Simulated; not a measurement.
System: YbAl₃, space group Pm-3m (No. 221), 4 atoms in the cell.

```cif
data_structure
_symmetry_space_group_name_H-M 'P 1'
_symmetry_Int_Tables_number 1
_cell_length_a 4.2921
_cell_length_b 4.2921
_cell_length_c 4.2921
_cell_angle_alpha 90.000
_cell_angle_beta 90.000
_cell_angle_gamma 90.000
_cell_volume 79.07
loop_
_atom_site_label
_atom_site_type_symbol
_atom_site_fract_x
_atom_site_fract_y
_atom_site_fract_z
_atom_site_occupancy
Yb1 Yb 0.00000 0.00000 0.00000 1
Al1 Al 0.50000 0.00000 0.50000 1
Al2 Al 0.50000 0.50000 0.00000 1
Al3 Al 0.00000 0.50000 0.50000 1
```

r2SCAN, all-electron LAPW, collinear spin, ferromagnetic start that ends with little or no moment, no spin-orbit coupling, 6×6×6 k mesh, Fermi-Dirac smearing of 0.05 eV.

What does the calculation give for the electronic structure? The path is Γ–X–M–Γ–R–X.

A metal: 3 bands cross the Fermi level along this path. Bands cross the Fermi level on every line of the path. At X the nearest levels lie 0.35 eV below and 0.99 eV above the Fermi level. 4 bands within 1.5 eV of the Fermi level are narrower than 0.3 eV along the path; they lie between −0.5 and −0.2 eV and signal localised states.

Spin-orbit coupling is left out, which matters for Yb. Semilocal functionals put the filled 4f levels of Yb too high. The cell is at −4 GPa in this functional. The cell comes from a database of computed structures, and whether it is the stable form of this composition wasn't checked. Bands are joined in order of energy, so crossings between the computed points show as kinks or gaps.

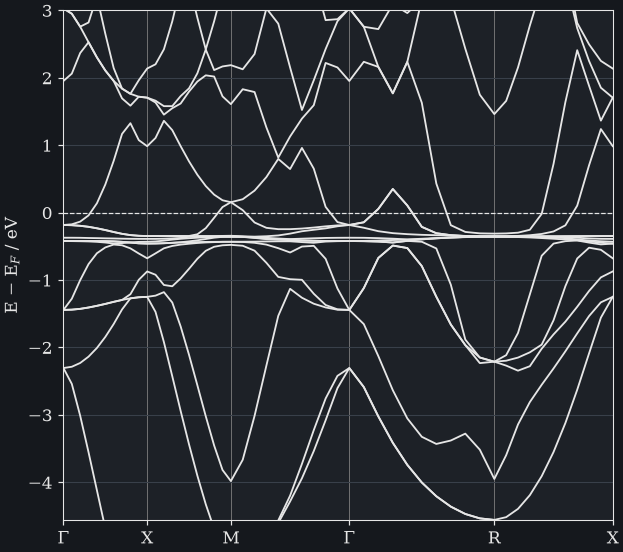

Band structure. Energies are counted from the Fermi level.

Timing: a run of the r2SCAN band structure behind this (4 atoms in its input) needed 22 s (wall time) on 4 threads of Intel Xeon 6975P-C (Granite Rapids), with a peak memory of 0.79 GiB. Command: `dft run input.yaml --threads 4 --pin off --max-ram 12288MiB --backend cpu --events-out ev --progress --plain --runs-dir out`. The host was shared with other jobs. The program was a development build.
